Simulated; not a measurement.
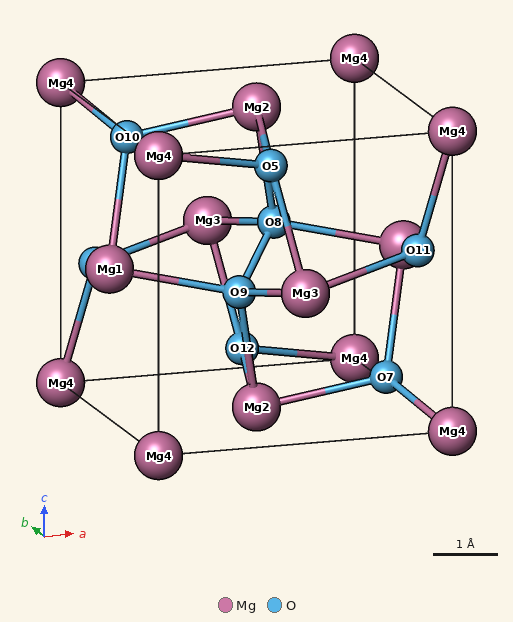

Fig. 1: The structure as given in the input (ball-and-stick view of the cell of the calculation, seen slightly off an axis; atoms are numbered from 1 in the order of the input). An atom can appear more than once, as a periodic image. Near neighbours in the periodic cell (some may lie outside the picture): Mg has 6 O at 2.08 Å; O has 3 Mg at 2.08 Å and 1 O at 1.48 Å.

Geometry relaxation of MgO2

System: MgO2 (12 atoms in the cell).
Method: DFT PBEsol, scalar-relativistic, plane waves, PAW, no spin polarisation.

The structure derives from a Materials Project entry. It belongs to a series of runs on one base structure; here: cell and atoms relaxed tightly for response. Figures and captions count atoms from 1; the log counts them from 0 in places.

### Log
```
Engine: dft, x86_64-unknown-linux-gnu
Pseudopotentials: kind: paw
Pseudopotential: Mg, paw, valence charge 10, recommended cutoff 420 eV (normal), Mg.paw
Pseudopotential: O, paw, valence charge 6, recommended cutoff 420 eV (normal), O.paw
Functional definition: PBEsol
  exchange = pbesol_x
  correlation = pbesol_c
Crystal: 12 atoms, lattice volume = 113.438 Å³
Basis set: ecut = 420 eV, 2205 PW (Γ), exchange–correlation on 72×72×72 points (8 copies of the dense FFT grid, shifted against one another)
Bands: 56, of which v1, the nominal top of the filled ones, is band 44 counted from 1 (43 counted from 0)
Symmetry: 24 space group operations
Space group: Pa-3 (ITA 205), of the structure as read, at distance tolerance 4.8e-5 Å
k-points: 24 of 216
Non-local potential: Mg, projectors of the file, l = 0: 3, l = 1: 2, l = 2: 1
Non-local potential: O, projectors of the file, l = 0: 2, l = 1: 2, l = 2: 1
PAW form: soft (Blöchl's): semilocal exchange-correlation on the pseudo side does not see the compensation charge
PAW frozen core: Mg, regenerated for the run's functional, and the local potential with it (the file was generated under x = pbe(κ = 0.804, μ = 0.2195149727645171), c = pbe(β = 0.06672455060314922))
PAW frozen core: O, regenerated for the run's functional, and the local potential with it (the file was generated under x = pbe(κ = 0.804, μ = 0.2195149727645171), c = pbe(β = 0.06672455060314922))
PAW one-centre angular grid: Mg, 110 points (default); XC on 64 Gauss nodes
PAW one-centre angular grid: O, 110 points (default); XC on 64 Gauss nodes
Initial density: superposition of atomic densities (neutral atoms: chi_scale 0, normalization atom), corrected by the library's trained network
Initial wavefunctions: pseudopotential atomic-orbital guess
Functional: x = pbesol(κ = 0.804, μ = 0.12345679012345678), c = pbesol(β = 0.046)
SCF iter   1: F=—  HF=-12135.628933 eV  |F-HF|=—  |Δ(HF+E_count)|=         —  Δρ=1.85e-2  dr2=2.90e-1  ethr=1.77e-3  ⟨swp⟩=4.9  Hψ=4727  notcnv=0  defer=225
preconditioner: auto → Resta (q_TF=auto, 2.615 Å⁻¹)  ε∞=3.8  [insulator: Δε(μ)=3.936 eV  Ē_g=15.707 eV  n_scr=32 (ndim 8)  ℏωp=26.1 eV  f_vac=0.000  ε∞_Penn≈3.8]
SCF iter   2: F=—  HF=-12135.541080 eV  |F-HF|=—  |Δ(HF+E_count)|=   8.79e-2  Δρ=3.72e-3  dr2=1.22e-2  ethr=3.29e-4  ⟨swp⟩=2.0  Hψ=2015  notcnv=0  defer=214
SCF iter   3: F=—  HF=-12135.540798 eV  |F-HF|=—  |Δ(HF+E_count)|=   2.81e-4  Δρ=1.67e-3  dr2=1.74e-3  ethr=1.39e-5  ⟨swp⟩=2.0  Hψ=1755  notcnv=0  defer=229
SCF iter   4: F=—  HF=-12135.541563 eV  |F-HF|=—  |Δ(HF+E_count)|=   7.64e-4  Δρ=2.09e-4  dr2=4.17e-5  ethr=1.98e-6  ⟨swp⟩=2.8  Hψ=1873  notcnv=0  defer=229
SCF iter   5: F=—  HF=-12135.541602 eV  |F-HF|=—  |Δ(HF+E_count)|=   3.89e-5  Δρ=5.74e-5  dr2=2.28e-6  ethr=4.74e-8  ⟨swp⟩=3.0  Hψ=2292  notcnv=0  defer=188
SCF iter   6: F=-12135.541605 eV  HF=-12135.541605 eV  |F-HF|=3.16e-9  |Δ(HF+E_count)|=   3.68e-6  Δρ=8.67e-6  dr2=8.14e-8  ethr=1.14e-10  ⟨swp⟩=10.6  Hψ=7242  notcnv=0
SCF 1 converged in 6 iterations: F = -12135.541605 eV  dr2 = 8.14e-8
  greatest PAW one-centre occupation: 1.000 electrons in one spin orbital (limit 2), on the Mg atom at site 2 (counted from 0), in its partial waves of l = 0
relax step   1: F+E_penalty+E_count = -12135.54160533 eV  Δ(F+E_penalty+E_count) = +0.000e0 eV  max|allowed force component| = 4.489e-5 eV/Å  Δτ_max = 0.0000 Å  P = +0.003 GPa  Ω = 113.438 Å³  (6 SCF iters, dr2 threshold 1.00e-7 eV, accepted)
Initial density: handed on by an earlier stage of this run
Initial wavefunctions: pseudopotential atomic-orbital guess (no wavefunctions were taken with the density)
iter 1 solved again at ethr=6.55e-9 eV; its pass at ethr=3.10e-3 eV (dr2=5.76e-6 eV) is discarded
SCF iter   1: F=—  HF=-12135.541598 eV  |F-HF|=—  |Δ(HF+E_count)|=         —  Δρ=9.14e-6  dr2=8.86e-8  ethr=6.55e-9  ⟨swp⟩=3.9  Hψ=8493  notcnv=0  defer=230
preconditioner: auto → Resta (q_TF=auto, 2.615 Å⁻¹)  ε∞=3.7  [insulator: Δε(μ)=3.975 eV  Ē_g=15.781 eV  n_scr=32 (ndim 8)  ℏωp=26.1 eV  f_vac=0.000  ε∞_Penn≈3.7]
SCF iter   2: F=—  HF=-12135.541605 eV  |F-HF|=—  |Δ(HF+E_count)|=   6.91e-6  Δρ=5.06e-6  dr2=2.63e-8  ethr=1.01e-10  ⟨swp⟩=2.0  Hψ=2212  notcnv=0  defer=230
SCF iter   3: F=—  HF=-12135.541605 eV  |F-HF|=—  |Δ(HF+E_count)|=   1.02e-8  Δρ=1.90e-6  dr2=4.57e-9  ethr=2.98e-11  ⟨swp⟩=2.6  Hψ=1899  notcnv=0  defer=230
SCF iter   4: F=—  HF=-12135.541605 eV  |F-HF|=—  |Δ(HF+E_count)|=   1.24e-9  Δρ=4.30e-7  dr2=9.69e-11  ethr=5.19e-12  ⟨swp⟩=2.8  Hψ=2128  notcnv=0  defer=230
SCF iter   5: F=—  HF=-12135.541605 eV  |F-HF|=—  |Δ(HF+E_count)|=  1.16e-10  Δρ=1.18e-7  dr2=6.25e-12  ethr=1.00e-12  ⟨swp⟩=1.0  Hψ=1156  notcnv=0  defer=230
SCF iter   6: F=-12135.541605 eV  HF=-12135.541605 eV  |F-HF|=0.00e0  |Δ(HF+E_count)|=  1.09e-11  Δρ=1.30e-8  dr2=7.90e-14  ethr=1.00e-12  ⟨swp⟩=11.8  Hψ=6985  notcnv=0
SCF 2 converged in 6 iterations: F = -12135.541605 eV  dr2 = 7.90e-14
  greatest PAW one-centre occupation: 1.000 electrons in one spin orbital (limit 2), on the Mg atom at site 3 (counted from 0), in its partial waves of l = 0
relax step   2: F+E_penalty+E_count = -12135.54160535 eV  Δ(F+E_penalty+E_count) = -2.017e-8 eV  max|allowed force component| = 6.922e-5 eV/Å  Δτ_max = 0.0000 Å  P = +0.004 GPa  Ω = 113.438 Å³  stress off target by 3.88e-3 GPa  SCF on the basis re-selected at this cell (its energy is not comparable with the rows above)  (6 SCF iters)
```

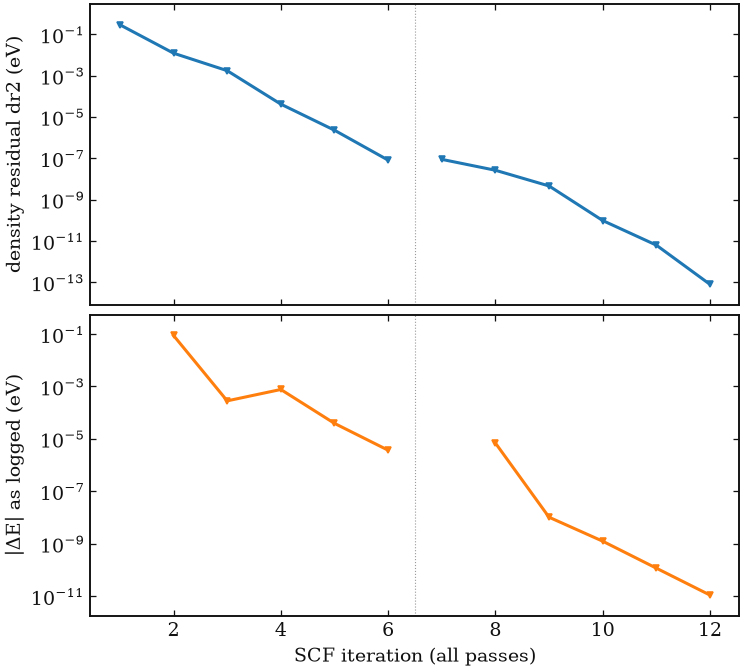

Fig. 2: Convergence of the self-consistent field: density residual dr2 and size of the energy change against the SCF iteration. The dotted lines part the SCF passes of the relaxation: geometry steps, rejected trials and re-solves on a re-selected basis. The passes take 6 and 6 iterations.

```
basis re-selected at this cell: Δ(F+E_penalty+E_count) = -2.017e-8 eV, ΔP = +0.000 GPa vs the last step (what re-selecting the basis moved, of the pressure what is left beyond the Pulay correction that the steps carried, after the strain that the cell walked since its last selection, with what the two solves' SCF thresholds leave and, on support functions, any second-order correction that the steps lacked; it is no measure of the basis error at this ecutwfc). This SCF's stress stands 3.88e-3 GPa from its target on what of the cell is left free (relax.cell.stress_tol is 1.00e-2 GPa) and its largest allowed force component is 6.92e-5 eV/Å (relax.f_tol is 1.00e-3 eV/Å): within both
SCF converged after 6 iterations
Free energy (F): -12135.541605 eV
Harris-Foulkes:  -12135.541605 eV  (|F-HF|=0.00e0)
Internal energy: -12135.541605 eV  (E = F + TS)
E sigma→0 (E₀):  -12135.541605 eV
Fermi energy:    6.954307 eV
--- Per-component energies (eV) ---
  E_band       = -1321.004753
  E_kinetic    = 1706.120341
  E_local      = -8044.932813  (includes V_loc(G=0)·N_el)
  E_nonlocal   = 771.170722
  E_hartree    = 2765.774005
  E_xc         = -699.990755
  E_vxc        = -900.013743  (∫ρ·V_xc dr)
  E_paw        = -2338.964241  (= ΣΔE_a)
  E_vpaw       = -384.917035  (= ΣTr[D̂ρ^β])
  E_aug_tail   = 0.019755  (compensation charges beyond the density's cutoff)
  E_ewald      = -6295.256373
  E_core_change = 0.517752  (= ΣΔE_core)
  E_smearing   = -0.000000  (= −TS)
  E_closure    = -0.000000  (closes the sum)
  Σ components = -12135.541605   (vs F -12135.541605, Δ=0.00e0)
--- Forces (eV/Å), atoms counted from 1 ---
  atom   1  Mg     0.00000000    -0.00000000     0.00000000
  atom   2  Mg     0.00000000    -0.00000000    -0.00000000
  atom   3  Mg     0.00000000    -0.00000000    -0.00000000
  atom   4  Mg     0.00000000    -0.00000000     0.00000000
  atom   5  O     -0.00006922     0.00006922    -0.00006922
  atom   6  O      0.00006922    -0.00006922    -0.00006922
  atom   7  O     -0.00006922    -0.00006922     0.00006922
  atom   8  O      0.00006922     0.00006922     0.00006922
  atom   9  O     -0.00006922    -0.00006922    -0.00006922
  atom  10  O      0.00006922     0.00006922    -0.00006922
  atom  11  O     -0.00006922     0.00006922     0.00006922
  atom  12  O      0.00006922    -0.00006922     0.00006922
  max |Σ_I F_I| component: 4.62e-18 eV/Å
--- Stress (GPa, compression-positive) ---
        0.003885       0.000000       0.000000
        0.000000       0.003885       0.000000
        0.000000       0.000000       0.003885
  P = ⅓ Tr σ = 0.0039 GPa (0.039 kbar)
--- Band table (eV; the first three rows and the last of 24) ---
  k-point 0: bands = ["-65.4196", "-65.4178", "-65.4178", "-65.4178", "-32.3858", "-32.3858", "-32.3858", "-32.3769", "-32.3730", "-32.3730", "-32.3730", "-32.3714", "-32.3714", "-32.3647", "-32.3647", "-32.3647", "-14.3057", "-13.5274", "-13.5274", "-13.5274", "-7.6713", "-7.6713", "-7.6713", "-7.2482", "0.8424", "1.2988", "1.2988", "1.2988", "1.6666", "1.6666", "1.6666", "2.5777", "2.5777", "3.5679", "3.5679", "3.5679", "4.9898", "4.9898", "4.9898", "6.4572", "6.4572", "6.4572", "6.9543", "6.9543", "11.6161", "11.6161", "11.6161", "11.6357", "13.2029", "17.5773", "17.5773", "17.5773", "18.3951", "18.3951", "18.3951", "19.2192"]
  k-point 1: bands = ["-65.4195", "-65.4180", "-65.4178", "-65.4178", "-32.3849", "-32.3849", "-32.3845", "-32.3768", "-32.3739", "-32.3732", "-32.3725", "-32.3721", "-32.3712", "-32.3663", "-32.3653", "-32.3653", "-14.2540", "-13.5795", "-13.5213", "-13.5212", "-7.6716", "-7.6699", "-7.6526", "-7.2874", "0.7154", "0.9228", "1.1584", "1.2395", "1.8106", "1.8247", "2.1225", "2.4411", "2.6565", "3.3873", "3.4228", "3.5714", "5.1435", "5.2135", "5.2400", "6.4333", "6.4471", "6.5335", "6.8625", "6.9460", "11.3277", "11.4934", "11.5729", "11.6086", "13.6714", "17.3576", "17.5327", "17.6099", "18.1943", "18.2454", "18.4604", "19.1807"]
  k-point 2: bands = ["-65.4191", "-65.4183", "-65.4178", "-65.4178", "-32.3826", "-32.3826", "-32.3810", "-32.3772", "-32.3761", "-32.3736", "-32.3735", "-32.3710", "-32.3704", "-32.3703", "-32.3668", "-32.3668", "-14.1122", "-13.7222", "-13.5090", "-13.5089", "-7.6709", "-7.6680", "-7.5953", "-7.3856", "0.5149", "0.5753", "1.0174", "1.1136", "2.0148", "2.1247", "2.2275", "2.6298", "2.8030", "3.1054", "3.1359", "3.5129", "5.5511", "5.6642", "5.7003", "6.3526", "6.3712", "6.5642", "6.6911", "6.9111", "11.0080", "11.2193", "11.4961", "11.5389", "14.5664", "16.5346", "17.3871", "17.4924", "18.1198", "18.5261", "18.7772", "19.0642"]
  k-point 23: bands = ["-65.4183", "-65.4183", "-65.4183", "-65.4183", "-32.3893", "-32.3893", "-32.3893", "-32.3893", "-32.3679", "-32.3679", "-32.3679", "-32.3679", "-32.3670", "-32.3670", "-32.3670", "-32.3670", "-13.6578", "-13.6578", "-13.6578", "-13.6578", "-7.7220", "-7.7220", "-7.7220", "-7.7220", "1.2777", "1.2777", "1.2777", "1.2777", "1.4228", "1.4228", "1.4228", "1.4228", "3.5048", "3.5048", "3.5048", "3.5048", "6.2066", "6.2066", "6.2066", "6.2066", "6.3932", "6.3932", "6.3932", "6.3932", "11.5530", "11.5530", "11.5530", "11.5530", "16.1125", "16.1125", "16.1125", "16.1125", "18.0251", "18.0251", "18.0251", "18.0251"]
--- Relaxed structure (1 steps of the walk, 1 accepted, 1 SCFs on fresh bases) ---
  F+E_penalty+E_count = -12135.54160535 eV   max|allowed force component| = 6.922e-5 eV/Å   (the final SCF, on the basis selected at the relaxed cell)
  cell:  # Å, volume = 113.4383 Å³
    - [4.8408307519, 0.0, 0.0]
    - [0.0, 4.8408307519, 0.0]
    - [0.0, 0.0, 4.8408307519]
  atoms:
    - { symbol: Mg, position: [0.0, 0.5, 0.5] }
    - { symbol: Mg, position: [0.5, 0.5, 0.0] }
    - { symbol: Mg, position: [0.5, 0.0, 0.5] }
    - { symbol: Mg, position: [0.0, 0.0, 0.0] }
    - { symbol: O, position: [0.4116319358, 0.0883680642, 0.9116319358000001] }
    - { symbol: O, position: [0.0883680642, 0.9116319358000001, 0.4116319358] }
    - { symbol: O, position: [0.9116319358000001, 0.4116319358, 0.0883680642] }
    - { symbol: O, position: [0.5883680642000001, 0.5883680642000001, 0.5883680642000001] }
    - { symbol: O, position: [0.4116319358, 0.4116319358, 0.4116319358] }
    - { symbol: O, position: [0.0883680642, 0.5883680642000001, 0.9116319358000001] }
    - { symbol: O, position: [0.9116319358000001, 0.0883680642, 0.5883680642000001] }
    - { symbol: O, position: [0.5883680642000001, 0.9116319358000001, 0.0883680642] }
```

### Trajectory as extended XYZ (Å, eV, eV/Å), 2 frames, from step=1 to step=2
```
12
Lattice="4.8408 0.0000 0.0000 0.0000 4.8408 0.0000 0.0000 0.0000 4.8408" Properties=species:S:1:pos:R:3:forces:R:3 step=1 energy=-12135.54161 pressure_GPa=0.00
Mg    0.0000    2.4204    2.4204    0.0000   0.0000   0.0000
Mg    2.4204    2.4204    0.0000    0.0000   0.0000   0.0000
Mg    2.4204    0.0000    2.4204    0.0000   0.0000   0.0000
Mg    0.0000    0.0000    0.0000    0.0000   0.0000   0.0000
O     1.9926    0.4278    4.4131    0.0000   0.0000   0.0000
O     0.4278    4.4131    1.9926    0.0000   0.0000   0.0000
O     4.4131    1.9926    0.4278    0.0000   0.0000   0.0000
O     2.8482    2.8482    2.8482    0.0000   0.0000   0.0000
O     1.9926    1.9926    1.9926    0.0000   0.0000   0.0000
O     0.4278    2.8482    4.4131    0.0000   0.0000   0.0000
O     4.4131    0.4278    2.8482    0.0000   0.0000   0.0000
O     2.8482    4.4131    0.4278    0.0000   0.0000   0.0000
12
Lattice="4.8408 0.0000 0.0000 0.0000 4.8408 0.0000 0.0000 0.0000 4.8408" Properties=species:S:1:pos:R:3:forces:R:3 step=2 energy=-12135.54161 pressure_GPa=0.00
Mg    0.0000    2.4204    2.4204    0.0000   0.0000   0.0000
Mg    2.4204    2.4204    0.0000    0.0000   0.0000   0.0000
Mg    2.4204    0.0000    2.4204    0.0000   0.0000   0.0000
Mg    0.0000    0.0000    0.0000    0.0000   0.0000   0.0000
O     1.9926    0.4278    4.4131   -0.0001   0.0001  -0.0001
O     0.4278    4.4131    1.9926    0.0001  -0.0001  -0.0001
O     4.4131    1.9926    0.4278   -0.0001  -0.0001   0.0001
O     2.8482    2.8482    2.8482    0.0001   0.0001   0.0001
O     1.9926    1.9926    1.9926   -0.0001  -0.0001  -0.0001
O     0.4278    2.8482    4.4131    0.0001   0.0001  -0.0001
O     4.4131    0.4278    2.8482   -0.0001   0.0001   0.0001
O     2.8482    4.4131    0.4278    0.0001  -0.0001   0.0001
```

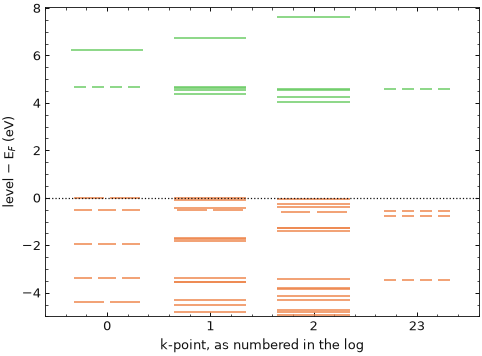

Fig. 3: Kohn–Sham levels near the Fermi level (dotted) at the few k-points that the log prints; levels within 0.02 eV of each other stand side by side. Among these points the highest filled and lowest empty levels are 4.05 eV apart; the gap on the full mesh, 3.97 eV, has an edge at a point that isn't printed.

This output came from the following input.

### Input file
```yaml
crystal:
  lattice:
    - [4.8408307519, 0.0, 0.0]
    - [0.0, 4.8408307519, 0.0]
    - [0.0, 0.0, 4.8408307519]
  atoms:
    - { symbol: Mg, position: [0.0, 0.5, 0.5] }
    - { symbol: Mg, position: [0.5, 0.5, 0.0] }
    - { symbol: Mg, position: [0.5, 0.0, 0.5] }
    - { symbol: Mg, position: [0.0, 0.0, 0.0] }
    - { symbol: O, position: [0.4116319358, 0.0883680642, 0.9116319358] }
    - { symbol: O, position: [0.0883680642, 0.9116319358, 0.4116319358] }
    - { symbol: O, position: [0.9116319358, 0.4116319358, 0.0883680642] }
    - { symbol: O, position: [0.5883680642, 0.5883680642, 0.5883680642] }
    - { symbol: O, position: [0.4116319358, 0.4116319358, 0.4116319358] }
    - { symbol: O, position: [0.0883680642, 0.5883680642, 0.9116319358] }
    - { symbol: O, position: [0.9116319358, 0.0883680642, 0.5883680642] }
    - { symbol: O, position: [0.5883680642, 0.9116319358, 0.0883680642] }
basis:
  ecutwfc: 420
kpoints:
  mp_grid: { grid: [6, 6, 6] }
hamiltonian:
  xc: pbesol
scf:
  occupations: { method: fixed }
output:
  forces: true
  stress: true
  eigenvalues: true
relax:
  adjacent_minimum: "off"
  f_tol: 0.001
  max_steps: 60
  cell: { stress_tol: 0.01 }
```

Launched with:
```bash
dft run input.yaml --threads 4 --pin off --max-ram 12288MiB --backend cpu --events-out ev --progress --plain --runs-dir out
```

### Summary

| quantity | value |
| --- | --- |
| outcome | converged |
| space group (tolerance 0.01 Å) | Pa-3 (205) |
| electrons treated | 88 |
| free energy | −12135.5416 eV |
| Fermi energy | 6.954 eV |
| gap on the k-point mesh | 3.97 eV |
| pressure | 0.00 GPa |
| final volume | 113.44 Å³ |
| largest force (length of the vector) at the end | under 0.001 eV/Å |
| final cell | a = 4.841 Å, b = 4.841 Å, c = 4.841 Å, α = 90.00°, β = 90.00°, γ = 90.00° |
| hardware | 4 threads of Intel Xeon (Granite Rapids), 32 GiB of memory available, shared host |
| wall time | 2.5 s (CPU time 9.2 s) |
| peak memory | 0.52 GiB |
